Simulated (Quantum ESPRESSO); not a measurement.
# Run report: Pt, band-structure run (part 3 of 3)

Continued. System: Pt (Fm-3m, 1 atom in the cell). Method: Kohn-Sham DFT of a periodic cell, PBE, spin-orbit coupling, PseudoDojo 0.4 FR PBE standard, no spin polarisation (Quantum ESPRESSO 7.5); cutoff 1142.88 eV, 12×12×12 k-mesh, fermi-dirac of 0.05 eV. The structure derives from an entry of the Crystallography Open Database.

Geometry of the input (Å; fractional positions):
```
0.0000  1.9609  1.9609
1.9609  0.0000  1.9609
1.9609  1.9609  0.0000
Pt 0.0000  0.0000  0.0000
```

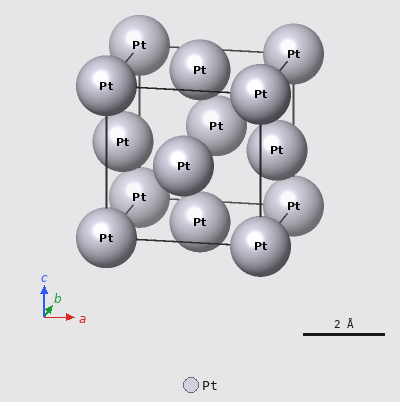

Figure 1. The structure as given in the input (spheres-only view of the cell 4 times as large as that of the calculation, set on its symmetry axes, seen slightly off an axis). An atom can appear more than once, as a periodic image.

## What the program printed, continued
```
   -74.7103 -74.7103 -40.0445 -40.0445 -25.2452 -25.2452 -25.0483 -25.0483
    16.8893  16.8893  17.4192  17.4192  21.6623  21.6623  22.8777  22.8777
    23.9792  23.9792  28.1861  28.1861  30.8795  30.8795  34.1465  34.1465
    36.6749  36.6749  44.4551  44.4551  47.9118  47.9118

          k =-0.7071 0.0000 0.0000 (  1298 PWs)   bands (ev):

   -74.7101 -74.7101 -40.0451 -40.0451 -25.2648 -25.2648 -25.0290 -25.0290
    16.4606  16.4606  16.9020  16.9020  23.4357  23.4357  23.7552  23.7552
    24.7238  24.7238  25.1289  25.1289  32.5473  32.5473  34.2473  34.2473
    35.6817  35.6817  43.7338  43.7338  46.9411  46.9411

          k = 0.2357 0.1179 0.0000 (  1336 PWs)   bands (ev):

   -74.7414 -74.7414 -39.9490 -39.9490 -24.9581 -24.9581 -24.8538 -24.8538
    15.0801  15.0801  18.8188  18.8188  19.7651  19.7651  20.9054  20.9054
    21.4919  21.4919  22.6363  22.6363  39.3653  39.3653  40.4042  40.4042
    42.5297  42.5297  44.4888  44.4888  47.5400  47.5400

          k = 0.2946 0.1768-0.0589 (  1333 PWs)   bands (ev):

   -74.7338 -74.7338 -39.9728 -39.9728 -25.0497 -25.0497 -24.8831 -24.8831
    16.0588  16.0588  18.7031  18.7031  19.6505  19.6505  20.9955  20.9955
    21.7244  21.7244  23.2772  23.2772  37.1233  37.1233  40.2221  40.2221
    42.3371  42.3371  43.9764  43.9764  48.6063  48.6063

          k = 0.3536 0.2357-0.1179 (  1321 PWs)   bands (ev):

   -74.7261 -74.7261 -39.9966 -39.9966 -25.1414 -25.1414 -24.9108 -24.9108
    16.7247  16.7247  19.1456  19.1456  19.4348  19.4348  20.7710  20.7710
    22.5410  22.5410  24.2012  24.2012  34.0718  34.0718  39.4466  39.4466
    41.0484  41.0484  44.6462  44.6462  47.7882  47.7882

          k =-0.2946-0.4125 0.5303 (  1324 PWs)   bands (ev):

   -74.7205 -74.7205 -40.0140 -40.0140 -25.2081 -25.2081 -24.9307 -24.9307
    16.8477  16.8477  19.0964  19.0964  20.1566  20.1566  20.7274  20.7274
    23.3032  23.3032  25.3680  25.3680  31.0518  31.0518  38.8334  38.8334
    40.3097  40.3097  43.1844  43.1844  49.4616  49.4617

          k =-0.2357-0.3536 0.4714 (  1328 PWs)   bands (ev):

   -74.7185 -74.7185 -40.0204 -40.0204 -25.2324 -25.2324 -24.9380 -24.9380
    16.8400  16.8400  19.0102  19.0102  20.3036  20.3036  21.0611  21.0611
    23.5651  23.5651  26.3718  26.3718  29.3188  29.3188  38.6158  38.6158
    40.1876  40.1876  42.3070  42.3070  50.6552  50.6553

          k = 0.3536 0.1179 0.0000 (  1325 PWs)   bands (ev):

   -74.7310 -74.7310 -39.9813 -39.9813 -25.0626 -25.0626 -24.9135 -24.9135
    16.3747  16.3747  18.2255  18.2255  19.7762  19.7762  21.5545  21.5545
    21.8031  21.8031  23.3034  23.3034  37.9936  37.9936  39.8928  39.8928
    41.7851  41.7851  43.1463  43.1463  46.7019  46.7019

          k = 0.4125 0.1768-0.0589 (  1321 PWs)   bands (ev):

   -74.7241 -74.7241 -40.0026 -40.0026 -25.1365 -25.1365 -24.9471 -24.9471
    17.1087  17.1087  18.2593  18.2593  19.4689  19.4689  21.5326  21.5326
    22.6064  22.6064  24.2992  24.2992  35.2301  35.2301  38.7651  38.7651
    40.4226  40.4226  44.0175  44.0175  47.1472  47.1472

          k =-0.2357-0.4714 0.5893 (  1318 PWs)   bands (ev):

   -74.7185 -74.7185 -40.0199 -40.0199 -25.1950 -25.1950 -24.9755 -24.9755
    17.3427  17.3427  18.6781  18.6781  19.4191  19.4191  21.3223  21.3223
    23.3925  23.3925  25.7690  25.7690  32.0900  32.0900  38.2261  38.2261
    39.4010  39.4010  43.2791  43.2791  48.8021  48.8021

          k =-0.1768-0.4125 0.5303 (  1323 PWs)   bands (ev):

   -74.7157 -74.7157 -40.0286 -40.0286 -25.2233 -25.2233 -24.9907 -24.9907
    17.4294  17.4294  18.6666  18.6666  19.8961  19.8961  21.1443  21.1443
    23.5415  23.5415  27.7368  27.7368  29.4555  29.4555  37.7470  37.7470
    39.2100  39.2100  42.5404  42.5404  49.8184  49.8185

          k =-0.1179-0.3536 0.4714 (  1321 PWs)   bands (ev):

   -74.7164 -74.7164 -40.0263 -40.0263 -25.2156 -25.2156 -24.9871 -24.9871
    17.5435  17.5435  18.7106  18.7106  19.8040  19.8040  21.0795  21.0795
    23.1780  23.1780  27.0157  27.0157  30.6593  30.6593  37.1525  37.1525
    39.8117  39.8117  42.9761  42.9761  48.9562  48.9562

          k =-0.0589-0.2946 0.4125 (  1325 PWs)   bands (ev):

   -74.7205 -74.7205 -40.0137 -40.0137 -25.1757 -25.1757 -24.9639 -24.9639
    17.5828  17.5828  18.8567  18.8567  19.1236  19.1236  21.1840  21.1840
    22.4604  22.4604  25.5820  25.5820  33.4262  33.4262  37.2302  37.2302
    40.4761  40.4761  44.6358  44.6358  46.8526  46.8526

          k = 0.0000-0.2357 0.3536 (  1324 PWs)   bands (ev):

   -74.7269 -74.7269 -39.9941 -39.9941 -25.1151 -25.1151 -24.9258 -24.9258
    17.0380  17.0380  18.5265  18.5265  19.3851  19.3851  21.3078  21.3078
    21.7365  21.7365  24.3585  24.3585  35.8348  35.8348  38.4119  38.4119
    41.3494  41.3494  44.4376  44.4376  47.2387  47.2387

          k = 0.4714 0.1179-0.0000 (  1316 PWs)   bands (ev):

   -74.7206 -74.7206 -40.0133 -40.0133 -25.1605 -25.1605 -24.9767 -24.9767
    17.0426  17.0426  17.6598  17.6598  20.2828  20.2828  22.5330  22.5330
    22.6988  22.6988  24.2723  24.2723  35.6744  35.6744  37.6864  37.6864
    39.3365  39.3365  44.5025  44.5025  44.9432  44.9432

          k =-0.1768-0.5303 0.6482 (  1325 PWs)   bands (ev):

   -74.7157 -74.7157 -40.0282 -40.0282 -25.2018 -25.2018 -25.0105 -25.0105
    17.2840  17.2840  17.8117  17.8117  20.1370  20.1370  22.3307  22.3307
    23.4915  23.4915  25.8927  25.8927  33.0972  33.0972  36.5248  36.5248
    38.1554  38.1554  44.4130  44.4130  47.1650  47.1650

          k =-0.1179-0.4714 0.5893 (  1322 PWs)   bands (ev):

   -74.7129 -74.7129 -40.0368 -40.0368 -25.2201 -25.2201 -25.0362 -25.0362
    17.4730  17.4730  18.2144  18.2144  19.9398  19.9398  21.9525  21.9525
    23.6847  23.6847  28.1944  28.1944  30.4425  30.4425  35.7501  35.7501
    37.9395  37.9395  43.9077  43.9077  49.3215  49.3216

          k =-0.0589-0.4125 0.5303 (  1317 PWs)   bands (ev):

   -74.7129 -74.7129 -40.0369 -40.0369 -25.2170 -25.2170 -25.0402 -25.0402
    17.7963  17.7963  18.5197  18.5197  19.6084  19.6084  21.6347  21.6347
    23.3311  23.3311  28.3372  28.3372  30.9518  30.9518  34.5902  34.5902
    39.0038  39.0038  43.6117  43.6117  49.1387  49.1387

          k =-0.0000-0.3536 0.4714 (  1325 PWs)   bands (ev):

   -74.7157 -74.7157 -40.0284 -40.0284 -25.2009 -25.2009 -25.0137 -25.0137
    18.1399  18.1399  18.6550  18.6550  19.0365  19.0365  21.4989  21.4989
    22.7551  22.7551  26.8872  26.8872  33.2011  33.2011  34.4558  34.4558
    40.1308  40.1308  43.9851  43.9851  47.5572  47.5572

          k =-0.1179-0.5893 0.7071 (  1319 PWs)   bands (ev):

   -74.7129 -74.7129 -40.0366 -40.0366 -25.2292 -25.2292 -25.0240 -25.0240
    16.8691  16.8691  17.2701  17.2701  21.5570  21.5570  23.1424  23.1424
    23.7764  23.7764  25.8150  25.8150  33.2772  33.2772  35.3827  35.3827
    36.7483  36.7483  44.5965  44.5965  46.3269  46.3269

          k =-0.0589-0.5303 0.6482 (  1317 PWs)   bands (ev):

   -74.7109 -74.7109 -40.0429 -40.0429 -25.2356 -25.2356 -25.0501 -25.0501
    17.0790  17.0790  17.5393  17.5393  21.0823  21.0823  22.7221  22.7221
    24.0065  24.0065  27.9756  27.9756  31.3956  31.3956  34.4421  34.4421
    36.4074  36.4074  45.2296  45.2296  47.6933  47.6933

          k =-0.0000-0.4714 0.5893 (  1318 PWs)   bands (ev):

   -74.7109 -74.7109 -40.0430 -40.0430 -25.2249 -25.2249 -25.0626 -25.0626
    17.4125  17.4125  18.0844  18.0844  20.3061  20.3061  22.1645  22.1645
    23.7376  23.7376  29.4990  29.4990  30.4603  30.4603  33.5706  33.5706
    37.4697  37.4697  44.6051  44.6051  49.9791  49.9799

          k =-0.7071 0.1179-0.0000 (  1320 PWs)   bands (ev):

   -74.7101 -74.7101 -40.0451 -40.0451 -25.2538 -25.2538 -25.0415 -25.0415
    16.7267  16.7267  17.1325  17.1325  22.2634  22.2634  23.2044  23.2044
    24.2904  24.2904  27.0594  27.0594  31.8626  31.8626  34.3139  34.3139
    35.6902  35.6902  44.9485  44.9485  46.8397  46.8397

          k =-0.2357-0.4714 0.7071 (  1329 PWs)   bands (ev):

   -74.7185 -74.7185 -40.0198 -40.0198 -25.1792 -25.1792 -24.9913 -24.9913
    17.7997  17.7997  18.1807  18.1807  19.1571  19.1571  22.0474  22.0474
    22.6512  22.6512  25.6935  25.6935  34.0616  34.0616  36.2924  36.2924
    39.4535  39.4535  45.7096  45.7096  45.9594  45.9594

          k =-0.1768-0.4125 0.6482 (  1322 PWs)   bands (ev):

   -74.7144 -74.7144 -40.0323 -40.0323 -25.2073 -25.2073 -25.0268 -25.0268
    17.9928  17.9928  18.4278  18.4278  19.1286  19.1286  21.7958  21.7958
    23.2807  23.2807  27.3173  27.3173  31.9201  31.9201  35.4910  35.4910
    38.4203  38.4203  44.7898  44.7898  47.7878  47.7878

          k =-0.1179-0.3536 0.5893 (  1312 PWs)   bands (ev):

   -74.7129 -74.7129 -40.0369 -40.0369 -25.2168 -25.2168 -25.0405 -25.0405
    18.0885  18.0885  18.2966  18.2966  19.4226  19.4226  21.5856  21.5856
    23.5250  23.5250  29.2546  29.2546  29.5887  29.5887  35.6851  35.6851
    37.7864  37.7864  44.3896  44.3896  48.7380  48.7380

          k =-0.1179-0.4714 0.7071 (  1326 PWs)   bands (ev):

   -74.7124 -74.7124 -40.0384 -40.0384 -25.2159 -25.2159 -25.0484 -25.0484
    17.5684  17.5684  17.9109  17.9109  19.9228  19.9228  22.4015  22.4015
    23.6809  23.6809  27.6134  27.6134  32.4405  32.4405  34.3945  34.3945
    36.9570  36.9570  46.6212  46.6212  46.7380  46.7380

          k =-0.0589-0.4125 0.6482 (  1320 PWs)   bands (ev):

   -74.7109 -74.7109 -40.0429 -40.0429 -25.2143 -25.2143 -25.0738 -25.0738
    17.7752  17.7752  18.3365  18.3365  19.5553  19.5553  21.9033  21.9033
    23.9200  23.9200  29.5713  29.5713  30.9379  30.9379  33.6816  33.6816
    36.4487  36.4487  46.2490  46.2490  48.5070  48.5070

          k = 0.0000-0.3536 0.5893 (  1323 PWs)   bands (ev):

   -74.7116 -74.7116 -40.0407 -40.0407 -25.2103 -25.2103 -25.0669 -25.0669
    18.0295  18.0295  18.6693  18.6693  19.0139  19.0139  21.7647  21.7647
    23.6706  23.6706  28.7841  28.7841  32.2290  32.2290  33.0710  33.0710
    37.2573  37.2573  45.9189  45.9189  47.9665  47.9665

          k =-0.7071 0.2357 0.0000 (  1312 PWs)   bands (ev):

   -74.7101 -74.7101 -40.0452 -40.0452 -25.2265 -25.2265 -25.0718 -25.0718
    17.3892  17.3892  17.8130  17.8130  20.4523  20.4523  22.3029  22.3029
    24.1821  24.1821  29.3814  29.3814  31.0818  31.0818  33.5844  33.5844
    35.7173  35.7173  46.9950  46.9950  47.9796  47.9796

          k =-0.7071 0.3536 0.0000 (  1316 PWs)   bands (ev):

   -74.7101 -74.7101 -40.0452 -40.0452 -25.2077 -25.2077 -25.0922 -25.0922
    17.8398  17.8398  18.8078  18.8078  19.0614  19.0614  21.7063  21.7063
    24.1593  24.1593  30.7237  30.7237  31.1043  31.1043  32.4832  32.4832
    35.7155  35.7155  47.9317  47.9317  48.1007  48.1007

     the Fermi energy is    23.6711 ev

!    total energy              =    -261.63020497 Ry
     estimated scf accuracy    <          1.9E-10 Ry
     smearing contrib. (-TS)   =      -0.00086902 Ry
     internal energy E=F+TS    =    -261.62933595 Ry

     The total energy is F=E-TS. E is the sum of the following terms:
     one-electron contribution =     -51.50263769 Ry
     hartree contribution      =      38.03242541 Ry
     xc contribution           =     -47.71793186 Ry
     ewald contribution        =    -200.44119180 Ry

     convergence has been achieved in   8 iterations

     Forces acting on atoms (cartesian axes, Ry/au):

     atom    1 type  1   force =     0.00000000    0.00000000    0.00000000

     Total force =     0.000000     Total SCF correction =     0.000000

     Computing stress (Cartesian axis) and pressure

          total   stress  (Ry/bohr**3)                   (kbar)     P=      105.08
   0.00071430  -0.00000000  -0.00000000          105.08       -0.00       -0.00
  -0.00000000   0.00071430  -0.00000000           -0.00      105.08       -0.00
  -0.00000000  -0.00000000   0.00071430           -0.00       -0.00      105.08

=------------------------------------------------------------------------------=
   JOB DONE.
=------------------------------------------------------------------------------=
```

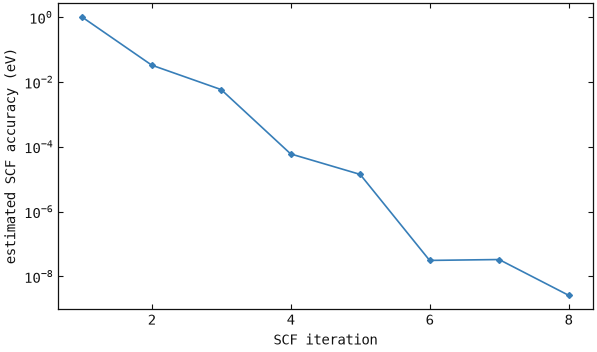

Figure 2. Convergence of the self-consistent field: estimated SCF accuracy against the iteration. The field takes 8 iterations in all.

## Summary

```tsv
quantity	value
outcome	converged
space group (tolerance 0.01 Å)	Fm-3m (225)
electrons treated	18
free energy	−3559.6603 eV
Fermi energy	23.671 eV
gap on the k-point mesh	none (metallic)
pressure	10.51 GPa
largest force (length of the vector)	under 0.001 eV/Å
wall time	1.7 min
peak memory	0.14 GiB
```

## Remarks

The cell is under a pressure of 10.5 GPa at this level, so it is not at its volume of zero pressure.

Hardware: one thread of Arm Neoverse V2. The host was shared with other jobs.
